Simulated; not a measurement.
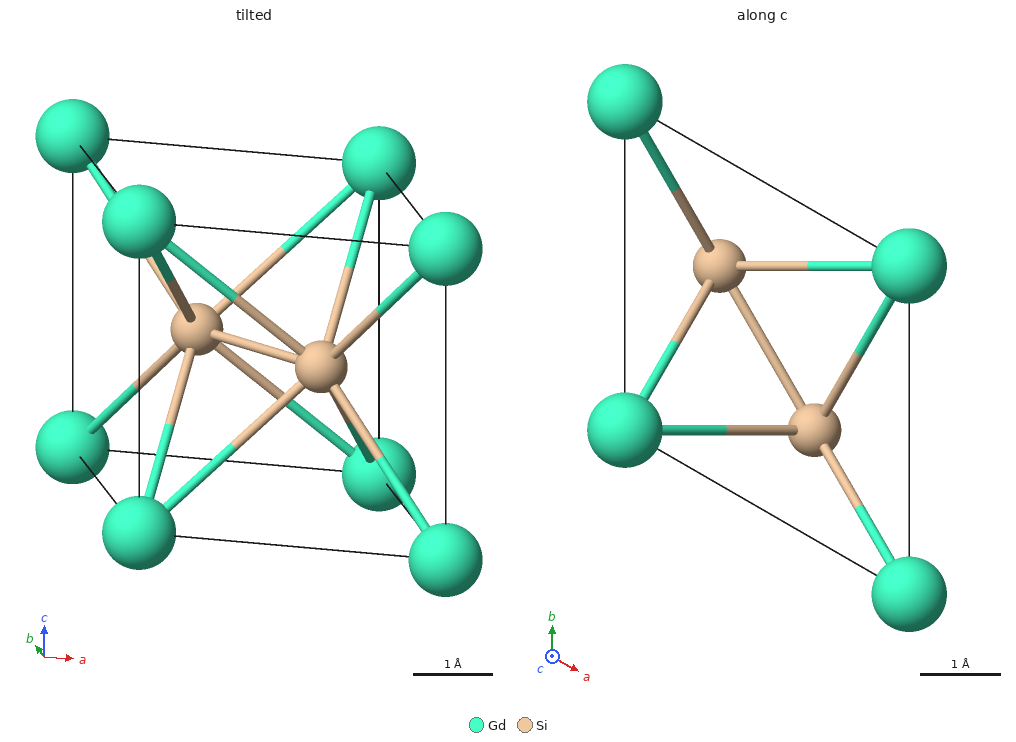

Drawn in the ball-and-stick manner and seen slightly off an axis and along the c axis. Thin lines show the conventional unit cell, with boundary atoms drawn in all their periodic places.

Lattice: a = 4.126 Å, b = 4.126 Å, c = 4.138 Å, α = 90.00°, β = 90.00°, γ = 120.00°.

Determine the stoichiometry.

Answer. GdSi2. The cell holds 1 Gd, 2 Si, counting shared atoms by their share.

Which of the 230 space groups is it?

Answer. P6/mmm (No. 191), with Gd on 1a and Si on 2d.

Which prototype does it follow?

Answer. AlB₂ type.

The model was built from a structure listed in the Materials Project. The cell was then strained or its atoms displaced on purpose. An electronic-structure calculation with the program was run on it.

At this level of theory the cell isn't at rest (stretched, at -11 GPa), so its distances can differ from those at equilibrium, the more so the softer the solid.

Run time: the run behind this (3 atoms in its input) took 27 s (wall time) on 2 threads of Arm Neoverse N1, with a peak memory of 0.37 GiB. The host was shared, so the time is rough. The program was a development build.
